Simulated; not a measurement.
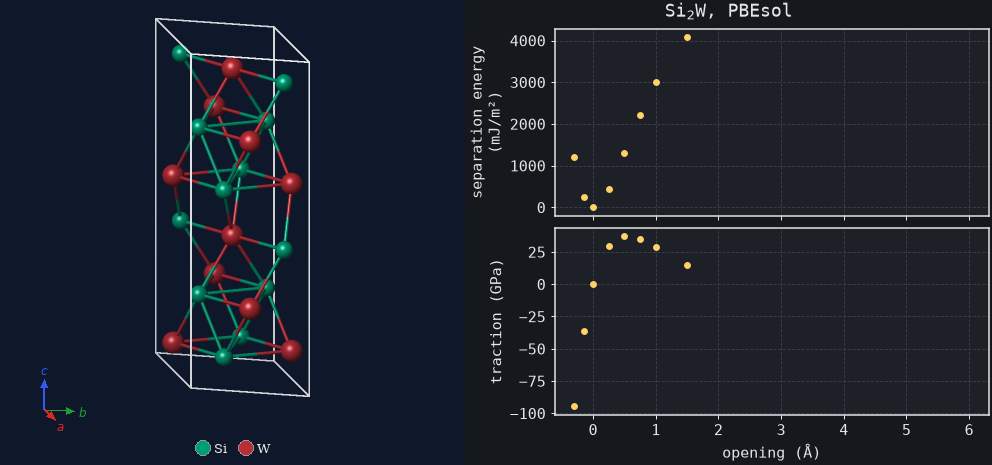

The picture above shows the separation energy and traction against opening for Si₂W, space group P6_222 (No. 180). The cell is drawn beside the plot.

The given structure:
```xyz
18
Lattice="-4.5761 0.0000 0.0000 -2.2880 -3.9630 0.0000 0.0000 0.0000 13.2066" Properties=species:S:1:pos:R:3 pbc="T T T"
Si   -4.5761   -1.2984    1.1008
Si   -4.5761   -1.2984    7.7041
Si   -3.4516   -0.6492    3.3019
Si   -3.4516   -0.6492    9.9052
Si   -1.1245   -0.6492   12.1063
Si   -1.1245   -0.6492    5.5030
Si   -2.2880   -2.6646    1.1008
Si   -2.2880   -2.6646    7.7041
Si   -3.4125   -3.3138    3.3019
Si   -3.4125   -3.3138    9.9052
Si   -5.7396   -3.3138   12.1063
Si   -5.7396   -3.3138    5.5030
W    -3.4321   -1.9815   12.1063
W    -3.4321   -1.9815    5.5030
W    -5.7201   -1.9815    3.3019
W    -5.7201   -1.9815    9.9052
W    -2.2880    0.0000    1.1008
W    -2.2880    0.0000    7.7041
```

Method: rigid opening of a crystal across a plane by lengthening cell vector c along the normal, one cut a cell, unrelaxed, by plane-wave density functional theory with PAW datasets, free energies less that of the undisturbed cell; scalar-relativistic. Level: PBEsol, no spin polarisation.

```
          setting                          value
      wave cutoff                         420 eV
           k mesh                        10×10×3
      occupations                       Gaussian
   smearing width                        0.15 eV
          k shift         (0, 0, 0) (mesh steps)
            start                        relaxed
height of the cut  0 (fraction of cell vector c)
```

The points at opening 2.00 Å, 3.00 Å, 4.50 Å and 6.00 Å are left out of the plot. What values does the calculation give there?

```tsv
opening (Å)	separation energy (mJ/m²)	traction (GPa)
2.00	4584.1	7
3.00	4935.7	2
4.50	5015.6	0
6.00	5020.7	0
```

Cost: 12 of the runs behind this (PBEsol single point; inputs of 18 atoms) took 7.6 to 32 s of wall time each (median 19 s), on 2 threads of AMD EPYC 9R45 (Zen 5). Launch command: `dft run input.yaml --threads 2 --pin off --max-ram 5120MiB --backend cpu --events-out ev --progress --plain --runs-dir out`. The hosts were shared, and the program was a development build.
